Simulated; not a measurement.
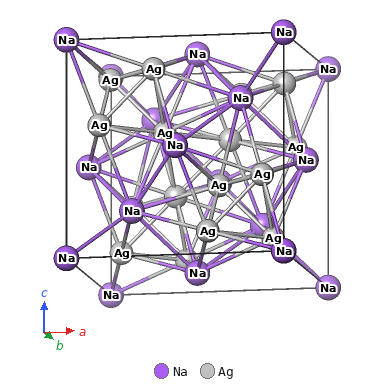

Drawn in the ball-and-stick manner and seen from a general direction. One conventional unit cell is framed, with atoms on its boundary repeated.

The composition is NaAg₂.

> What structure family is shown?

Cubic Laves phase (C15, MgCu₂ type).

> What surrounds each Ag atom?

Each Ag has six Na and six Ag.

> How far does the bonding extend?

The bonds build a three-dimensional framework.

The cell started as a structure as deposited in the Crystallography Open Database. It was relaxed with DFT PBEsol, scalar-relativistic, plane waves, PAW under a constraint or pressure on the cell, so some stress remains.

At this level of theory the run's own cell isn't at rest (compressed, at 20 GPa), so its distances can differ from those at equilibrium, the more so the softer the solid.

The run behind this (6 atoms in its input) took 39 s on one thread of Arm Neoverse V1, with a peak memory of 0.43 GiB. The host was shared, so the time is rough. The program was a development build.
